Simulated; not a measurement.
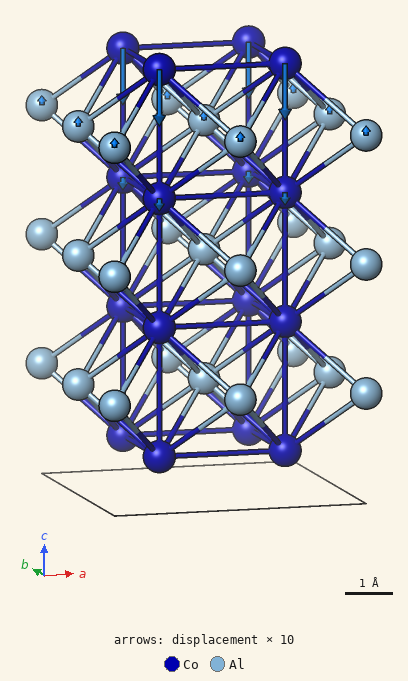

This is a constrained relaxation of a slab of composition Al3Co4 (cut from the Pm-3m phase). The starting structure is drawn; blue arrows show the displacements, 10 times their true length.

A ball-and-stick model of the 2 × 2 repeat of the cell, outlined in the plane, without the vacuum, seen slightly off an axis.

Case: clean slab, lower half held. The slab is the (1 0 0) face of AlCo. 3 atoms are held fixed.

Level of theory: DFT PBEsol, scalar-relativistic, plane waves, PAW.

The input:
```yaml
crystal:
  lattice:
    - [2.822585536, 0.0, 0.0]
    - [0.0, 2.822585536, 0.0]
    - [0.0, 0.0, 25.4677566081]
  atoms:
    - { symbol: Co, position: [0.5, 0.5, 0.3337553492] }
    - { symbol: Al, position: [0.0, 0.0, 0.3891702328] }
    - { symbol: Co, position: [0.5, 0.5, 0.4445851164] }
    - { symbol: Al, position: [0.0, 0.0, 0.5] }
    - { symbol: Co, position: [0.5, 0.5, 0.5554148836] }
    - { symbol: Al, position: [0.0, 0.0, 0.6108297672] }
    - { symbol: Co, position: [0.5, 0.5, 0.6662446508] }
basis:
  ecutwfc: 420
kpoints:
  mp_grid: { grid: [10, 10, 1] }
hamiltonian:
  xc: pbesol
scf:
  occupations: { method: gaussian, width: 0.1 }
output:
  forces: true
  eigenvalues: true
  write_density: true
  write_potential: true
  elf: true
  volumetric_format: npy
relax:
  adjacent_minimum: "off"
  f_tol: 0.03
  max_steps: 70
  constraints: [{ sites: [0, 1, 2] }]
efield:
  axis: 3
  dipole_correction: true
  ramp_width: 0.04
```

Command:
```bash
dft run input.yaml --threads 2 --pin off --max-ram 5120MiB --backend cpu --events-out ev --progress --plain --runs-dir out
```

Describe the change and its energy.

Answer. The largest move is that of Co7, 0.13 Å along the normal (−c). By element the largest moves are Co 0.13 Å, Al 0.02 Å. The lattice vectors keep their values. Some distances before and after: Co5–Co7 2.823 → 2.726 Å, Al6–Co7 2.444 → 2.361 Å, Co5–Al6 2.444 → 2.475 Å, Co3–Co5 2.823 → 2.792 Å. After 2 accepted moves (3 points after the start) the energy has fallen by 59.2 meV per cell of the calculation. Largest force component left free by the constraints: 0.89 eV/Å at the start, 0.029 eV/Å at the end. 1 step only repeated the SCF at the same geometry.

Limits of the set-up: an element that often carries a moment was run without spin polarisation.

Cost: a run of the PBEsol relaxation behind this (7 atoms in its input) took 83 s (wall time) on 2 threads of Intel Xeon at 2.7 GHz, with a peak memory of 0.55 GiB. The host was shared, and the program was a development build.
